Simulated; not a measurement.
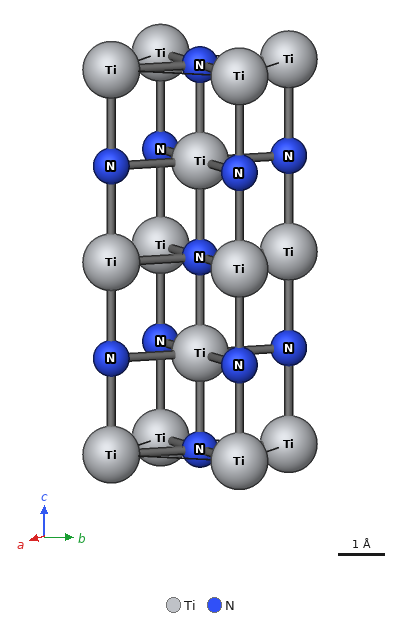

**Figure 1.** The structure (ball-and-stick view of the cell of the calculation, seen slightly off an axis). An atom can appear more than once, as a periodic image. Near neighbours in the periodic cell (some may lie outside the picture): Ti has 6 N at 2.12 Å; N has 6 Ti at 2.12 Å.

# Single-point calculation, with input and output: TiN

TiN (8 atoms in the cell), computed with DFT, PBE, plane waves, PAW, no spin polarisation.

The structure derives from an entry of the Crystallography Open Database.

**Output**
```
Engine: dft, aarch64-unknown-linux-gnu
Pseudopotentials: kind: paw
Pseudopotential: Ti, paw, valence charge 12, recommended cutoff 420 eV (normal), Ti.paw
Pseudopotential: N, paw, valence charge 5, recommended cutoff 420 eV (normal), N.paw
Functional definition: PBE
  parameter kappa = 0.804
  parameter beta = 0.06672455060314922
  exchange = pbe_x(kappa = kappa, mu = beta*pi^2/3)
  correlation = pbe_c(beta = beta)
Crystal: 8 atoms, lattice volume = 76.595 Å³
Basis set: ecut = 420 eV, 1477 PW (Γ), exchange–correlation on 50×50×144 points (8 copies of the dense FFT grid, shifted against one another)
Bands: 42, of which v1, the nominal top of the filled ones, is band 34 counted from 1 (33 counted from 0)
Symmetry: 64 space group operations
Space group: Fm-3m (ITA 225), of the structure as read, at distance tolerance 4.2e-5 Å
k-points: 264 of 2800
Non-local potential: Ti, projectors of the file, l = 0: 3, l = 1: 2, l = 2: 3, l = 3: 1
Non-local potential: N, projectors of the file, l = 0: 2, l = 1: 2, l = 2: 1
PAW form: soft (Blöchl's): semilocal exchange-correlation on the pseudo side does not see the compensation charge
PAW one-centre angular grid: Ti, 590 points (default); XC on 64 Gauss nodes
PAW one-centre angular grid: N, 110 points (default); XC on 64 Gauss nodes
Initial density: superposition of atomic densities (neutral atoms: chi_scale 0, normalization atom), corrected by the library's trained network
Initial wavefunctions: pseudopotential atomic-orbital guess
Functional: x = pbe(κ = 0.804, μ = 0.2195149727645171), c = pbe(β = 0.06672455060314922)
SCF iter   1: F=—  HF=-11548.451344 eV  |F-HF|=—  |Δ(HF+E_count)|=         —  Δρ=1.63e-3  dr2=1.14e-3  ethr=1.77e-3  ⟨swp⟩=4.0  Hψ=40332  notcnv=0
preconditioner: auto → Kerker (q_TF=auto, 2.675 Å⁻¹)  [metal: Δε(μ)=0.005 eV  Ē_g=8.367 eV  σ=0.150 eV  W_gap=0.02  n_scr=26 (ndim 8)  ℏωp=25.5 eV  f_vac=0.000  D(μ)=3.31/eV (n_scr^D=26)]
SCF iter   2: F=—  HF=-11548.450720 eV  |F-HF|=—  |Δ(HF+E_count)|=   6.24e-4  Δρ=7.20e-4  dr2=1.31e-4  ethr=1.68e-6  ⟨swp⟩=2.2  Hψ=20671  notcnv=0
SCF iter   3: F=—  HF=-11548.450955 eV  |F-HF|=—  |Δ(HF+E_count)|=   2.35e-4  Δρ=2.03e-4  dr2=9.39e-6  ethr=1.93e-7  ⟨swp⟩=2.2  Hψ=15470  notcnv=0
SCF iter   4: F=—  HF=-11548.451023 eV  |F-HF|=—  |Δ(HF+E_count)|=   6.85e-5  Δρ=2.97e-5  dr2=3.98e-7  ethr=1.38e-8  ⟨swp⟩=2.9  Hψ=20203  notcnv=0
iter 5 did not close the SCF: its close was put off for the readings that it lacked (scf_convergence_deferred on its scf_iter line)
SCF iter   5: F=-11548.451024 eV  HF=-11548.451024 eV  |F-HF|=1.10e-9  |Δ(HF+E_count)|=   3.05e-7  Δρ=5.02e-6  dr2=1.37e-8  ethr=5.86e-10  ⟨swp⟩=2.0  Hψ=14423  notcnv=0
iter 6 met the thresholds in force, and the SCF goes on for the forces or the stress (scf.convergence.dr2_threshold)
SCF iter   6: F=-11548.451024 eV  HF=-11548.451024 eV  |F-HF|=5.46e-12  |Δ(HF+E_count)|=   3.14e-9  Δρ=7.57e-7  dr2=1.72e-10  ethr=2.01e-11  ⟨swp⟩=5.1  Hψ=40467  notcnv=0
SCF iter   7: F=-11548.451024 eV  HF=-11548.451024 eV  |F-HF|=5.46e-12  |Δ(HF+E_count)|=  3.46e-11  Δρ=1.55e-7  dr2=1.02e-11  ethr=1.00e-12  ⟨swp⟩=4.1  Hψ=33784  notcnv=0
SCF 1 converged in 7 iterations: F = -11548.451024 eV  dr2 = 1.02e-11
  greatest PAW one-centre occupation: 0.999 electrons in one spin orbital (limit 2), on the Ti atom at site 3 (counted from 0), in its partial waves of l = 0
```

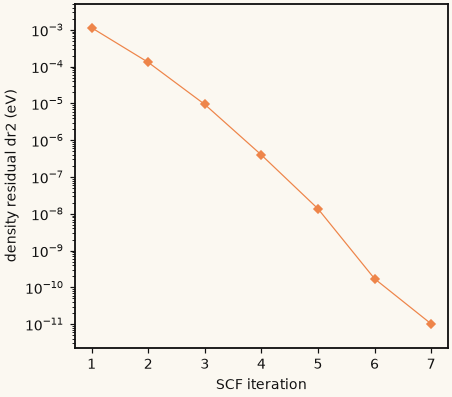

**Figure 2.** Convergence of the self-consistent field: density residual dr2 against the SCF iteration. The residual falls at every step.

```
SCF converged after 7 iterations
Free energy (F): -11548.451024 eV
Harris-Foulkes:  -11548.451024 eV  (|F-HF|=5.46e-12)
Internal energy: -11548.413905 eV  (E = F + TS)
E sigma→0 (E₀):  -11548.432465 eV
Entropy (-TS):   -0.037118 eV (-4.640 meV/atom)
Fermi energy:    17.064759 eV
--- Per-component energies (eV) ---
  E_band       = -372.325776
  E_kinetic    = 1625.381990
  E_local      = -3162.364194  (includes V_loc(G=0)·N_el)
  E_nonlocal   = 205.056968
  E_hartree    = 1259.847716
  E_xc         = -639.091241
  E_vxc        = -805.649158  (∫ρ·V_xc dr)
  E_paw        = -4696.008189  (= ΣΔE_a)
  E_vpaw       = -754.447533  (= ΣTr[D̂ρ^β])
  E_aug_tail   = 0.000869  (compensation charges beyond the density's cutoff)
  E_ewald      = -6141.237826
  E_smearing   = -0.037118  (= −TS)
  E_closure    = 0.000000  (closes the sum)
  Σ components = -11548.451024   (vs F -11548.451024, Δ=0.00e0)
--- Forces (eV/Å), atoms counted from 1 ---
  atom   1  Ti    -0.00000000    -0.00000000     0.00000000
  atom   2  Ti     0.00000000     0.00000000     0.00000000
  atom   3  Ti    -0.00000000    -0.00000000    -0.00000000
  atom   4  Ti     0.00000000     0.00000000     0.00000000
  atom   5  N     -0.00000000     0.00000000     0.00000000
  atom   6  N      0.00000000     0.00000000     0.00000000
  atom   7  N     -0.00000000     0.00000000     0.00000000
  atom   8  N      0.00000000     0.00000000     0.00000000
  max |Σ_I F_I| component: 6.49e-28 eV/Å
--- Stress (GPa, compression-positive) ---
       -0.032283      -0.000000       0.000000
       -0.000000      -0.032283       0.000000
        0.000000       0.000000       0.160378
  P = ⅓ Tr σ = 0.0319 GPa (0.319 kbar)
--- Band table (eV; the first three rows and the last of 264) ---
  k-point 0: bands = ["-40.7761", "-40.7127", "-40.7127", "-40.6493", "-17.2948", "-17.0557", "-17.0557", "-16.9698", "-16.9698", "-16.8681", "-16.8681", "-16.8681", "-16.8681", "-16.7663", "-16.7663", "-16.7656", "-0.0298", "1.0737", "1.0737", "1.3831", "10.9780", "10.9780", "11.2374", "13.8108", "13.8108", "13.8108", "13.8108", "13.8331", "13.8331", "14.0153", "15.0215", "15.0215", "15.0215", "15.0902", "15.0902", "16.4562", "16.4565", "16.4565", "17.6483", "17.6488", "18.1537", "18.1537"]
  k-point 1: bands = ["-40.7745", "-40.7268", "-40.6986", "-40.6509", "-17.2894", "-17.1130", "-16.9959", "-16.9672", "-16.9672", "-16.8907", "-16.8907", "-16.8455", "-16.8455", "-16.7736", "-16.7689", "-16.7689", "0.0034", "0.8787", "1.2280", "1.3877", "10.7560", "11.1872", "11.3586", "13.7590", "13.7590", "13.8251", "13.8251", "13.9043", "13.9043", "14.0398", "14.7106", "14.8315", "14.9201", "14.9201", "15.3628", "16.4166", "16.5945", "16.5945", "17.6604", "17.9248", "18.0376", "18.2721"]
  k-point 2: bands = ["-40.7698", "-40.7402", "-40.6852", "-40.6556", "-17.2732", "-17.1652", "-16.9597", "-16.9597", "-16.9366", "-16.9122", "-16.9122", "-16.8239", "-16.8239", "-16.7969", "-16.7764", "-16.7764", "0.1002", "0.6619", "1.3315", "1.3978", "10.6869", "11.0547", "11.8854", "13.7420", "13.7420", "13.8032", "13.8032", "14.0345", "14.0434", "14.0434", "14.1127", "14.5970", "14.6964", "14.6964", "15.6362", "16.3019", "16.9253", "16.9253", "17.6965", "17.9294", "18.2059", "18.2059"]
  k-point 263: bands = ["-40.6492", "-40.6492", "-40.6492", "-40.6492", "-17.2604", "-17.2604", "-17.2348", "-17.2348", "-17.0318", "-17.0318", "-17.0057", "-17.0057", "-16.9815", "-16.9815", "-16.9770", "-16.9770", "1.5524", "1.5524", "1.6540", "1.6540", "11.2735", "11.2735", "11.3122", "11.3122", "12.2667", "12.2667", "12.4225", "12.4225", "12.5971", "12.5971", "12.8792", "12.8792", "15.6539", "15.6539", "16.2701", "16.2701", "19.0675", "19.0675", "19.2516", "19.2516", "19.4440", "19.4440"]
```

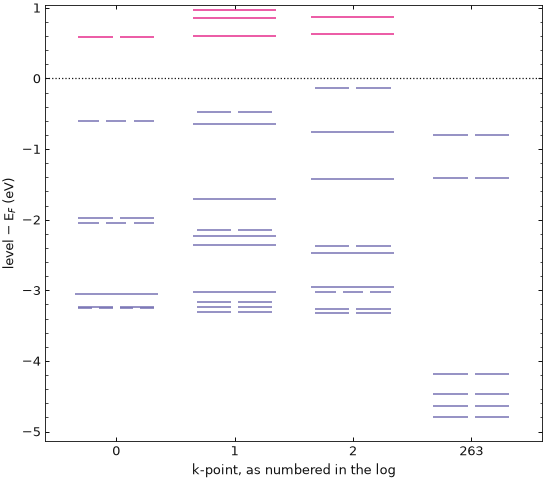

**Figure 3.** Kohn–Sham levels near the Fermi level (dotted) at the few k-points that the log prints; levels within 0.02 eV of each other stand side by side. The system is metallic on the full mesh.

The run was set up as follows.

**The input**
```yaml
crystal:
  lattice:
    - [-2.1234249642, -2.1234249642, 0.0]
    - [2.1234249642, -2.1234249642, 0.0]
    - [0.0, 0.0, 8.4936998568]
  atoms:
    - { symbol: Ti, position: [0.5, 0.5, 0.25] }
    - { symbol: Ti, position: [0.0, 0.0, 0.5] }
    - { symbol: Ti, position: [0.5, 0.5, 0.75] }
    - { symbol: Ti, position: [0.0, 0.0, 0.0] }
    - { symbol: "N", position: [0.0, 0.0, 0.25] }
    - { symbol: "N", position: [0.5, 0.5, 0.5] }
    - { symbol: "N", position: [0.0, 0.0, 0.75] }
    - { symbol: "N", position: [0.5, 0.5, 0.0] }
kpoints:
  mp_grid: { grid: [20, 20, 7] }
hamiltonian:
  xc: pbe
scf:
  occupations: { method: gaussian, width: 0.15 }
  lower_state_search: light
output:
  forces: true
  eigenvalues: true
  stress: true
accuracy: high
```

Launched with:
```bash
dft run input.yaml --threads 2 --pin off --max-ram 5120MiB --backend cpu --events-out ev --progress --plain --runs-dir out
```

**Summary**

- outcome: converged
- space group (tolerance 0.01 Å): Fm-3m (225)
- electrons treated: 68
- free energy: −11548.4510 eV
- Fermi energy: 17.065 eV
- gap on the k-point mesh: none (metallic)
- pressure: 0.03 GPa
- largest force (length of the vector): under 0.001 eV/Å
- hardware: 2 threads of Arm Neoverse V2, 24 GiB of memory available, shared host
- wall time: 26 s (CPU time 51 s)
- peak memory: 0.81 GiB

**Notes**

Settings noted for this run: accuracy set to high; scf.lower_state_search set to light; basis.ecutwfc removed.
